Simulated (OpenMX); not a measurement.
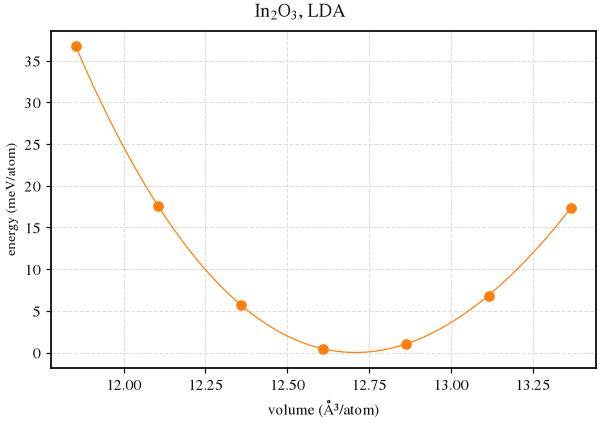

Plotted: energy against volume for In₂O₃, space group R-3c (No. 167).

Starting cell:
```
CELL_PARAMETERS angstrom
2.74350 1.58396 4.83667
-2.74350 1.58396 4.83667
0.00000 -3.16792 4.83667
ATOMIC_POSITIONS crystal
In 0.85731 0.85731 0.85731
In 0.64269 0.64269 0.64269
In 0.14269 0.14269 0.14269
In 0.35731 0.35731 0.35731
O 0.04800 0.75000 0.45200
O 0.75000 0.45200 0.04800
O 0.45200 0.04800 0.75000
O 0.95200 0.25000 0.54800
O 0.25000 0.54800 0.95200
O 0.54800 0.95200 0.25000
```

Computed with OpenMX 3.8.5: DFT in numerical atomic orbitals with pseudopotentials, no spin polarisation; energies at scaled volumes of the given cell, shape and fractions fixed, counted from the fit's minimum, third-order Birch-Murnaghan fit. Level: LDA.

```csv
setting,value
k mesh,7×7×7
occupations,Fermi–Dirac
smearing width,0.05 eV
potentials,OpenMX 2013 LDA set
program settings,"basis standard, basis files In In7.0-s3p2d2, basis files O O6.0-s2p2d1, grid cutoff 6802.85 eV, grid points 60-60-60"
```

How stiff is the solid, and where is its volume at rest?

Answer. A third-order Birch–Murnaghan fit gives V0 = 12.71 Å³/atom, B0 = 179 GPa and B′ = 4.7.

Keep in mind: few d functions beyond semicore; the atomic fractions, and in a volume scan the shape, are frozen while scaling, which makes layered, chain and framework solids too stiff.

The computed values:

```tsv
volume (Å³/atom)	energy (meV/atom)
11.85	36.72
12.11	17.54
12.36	5.71
12.61	0.44
12.86	1.01
13.12	6.84
13.37	17.35
```

Time and hardware: 7 of the runs behind this (LDA single point; inputs of 10 atoms) took 7.6 to 8.3 min of wall time each (median 7.9 min), on one thread of Arm Neoverse V1. Launch command: `openmx In2O3.dat -nt 1 > In2O3.std`. The hosts were shared with other jobs.
